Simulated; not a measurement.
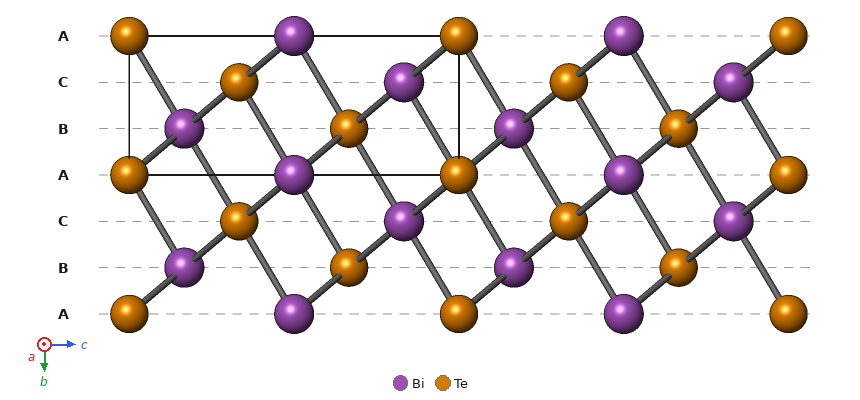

The picture looks along a close-packed row of the hexagonal mesh; c points to the right. The dashed lines mark the three columns A (0, 0), B (1/3, 2/3) and C (2/3, 1/3). The sequence starts with the first layer at or above the cell's origin.

BiTe (space group R-3m, No. 166). Coordinates: the input geometry of an electronic-structure calculation (not necessarily at equilibrium).

> List the layers of one repeat.

Te(A) – Bi(B) – Te(C) – Bi(A) – Te(B) – Bi(C) (six layers in 9.95 Å).

> How are the Te layers alone stacked?

Te layers alone: ACB, the cubic close-packed type.

> Which positions between or in the Te layers do the other atoms fill?

Bi: three octahedral sites (per hexagonal cell).

Heights of the layers:

```json
{"layer": "1", "atoms (column)": "Te(A)", "height (Å)": "0.00", "to next (Å)": "1.66"}
{"layer": "2", "atoms (column)": "Bi(B)", "height (Å)": "1.66", "to next (Å)": "1.66"}
{"layer": "3", "atoms (column)": "Te(C)", "height (Å)": "3.32", "to next (Å)": "1.66"}
{"layer": "4", "atoms (column)": "Bi(A)", "height (Å)": "4.98", "to next (Å)": "1.66"}
{"layer": "5", "atoms (column)": "Te(B)", "height (Å)": "6.63", "to next (Å)": "1.66"}
{"layer": "6", "atoms (column)": "Bi(C)", "height (Å)": "8.29", "to next (Å)": "1.66"}
```

The PBE single point behind this (16 atoms in its input) was stopped at its time limit after 37 s of wall time on 4 threads (processor not recorded). The command was `dft run input.yaml --threads 4 --pin off --max-ram 5120MiB --backend cpu --events-out ev --progress --plain --runs-dir out`. The program was a development build.
